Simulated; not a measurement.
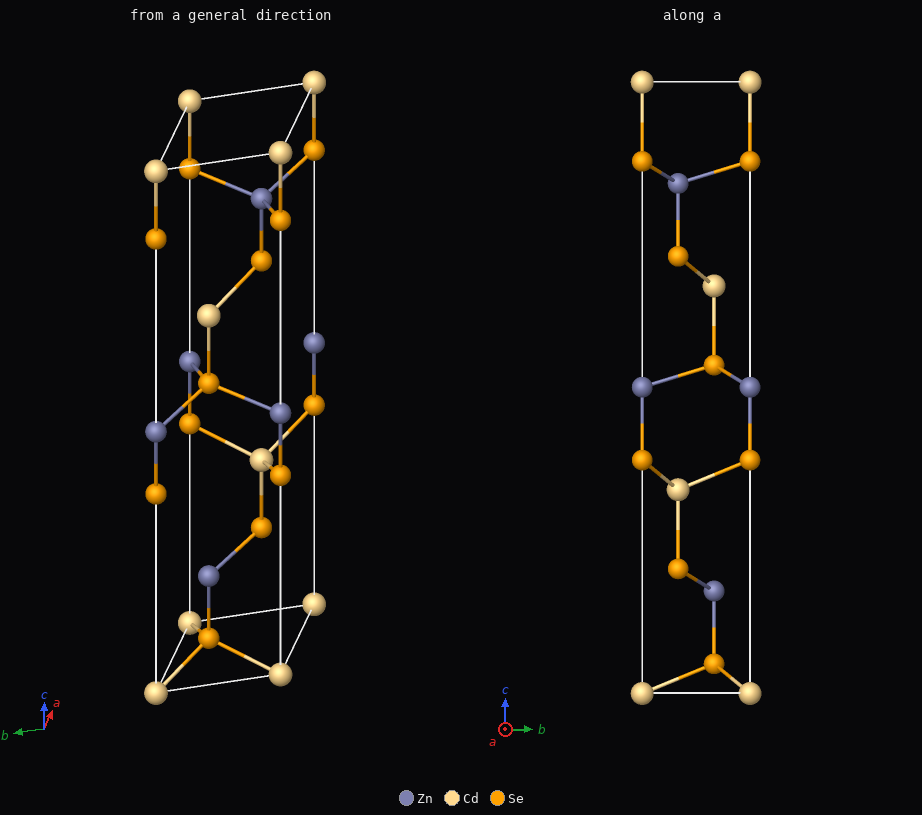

Crystal structure, ball-and-stick style, seen from a general direction and along the a axis. Thin lines show the conventional unit cell, with boundary atoms drawn in all their periodic places.

Size of the cell: a = 4.225 Å, b = 4.225 Å, c = 20.751 Å, α = 90.00°, β = 90.00°, γ = 120.00°.

Sticks mark Cd–Se up to 3.36 Å, Se–Zn up to 3.15 Å (cut-off distances).

**What ratio of elements does the structure have?**

ZnCdSe₂. The cell holds 3 Zn, 3 Cd, 6 Se, counting shared atoms by their share.

**Give the crystal system and centring.**

Rhombohedral (trigonal R) lattice; the crystal system is trigonal.

**Name the space group.**

R3m (No. 160), with Zn on 3a, Cd on 3a, Se on 3a and Se on 3a.

**What lies around Cd?**

Four Se in a tetrahedral arrangement at about 2.6 Å.

**What does the coordination shell of Zn look like?**

Four Se in a tetrahedral arrangement at about 2.5 to 2.6 Å.

**How do the bonded atoms link up through the crystal?**

The bonds build a three-dimensional framework.

Starting structure: a structure listed in the Materials Project. Earlier steps of the study may have refined or changed the cell and positions. A calculation with the program used it as input.

The PBEsol single point behind this (4 atoms in its input) took 38 s on one thread (processor not recorded). Launch command: `dft run input.yaml --threads 1 --pin off --max-ram 1228MiB --backend cpu --events-out ev --progress --plain --runs-dir out`. The program was a development build.
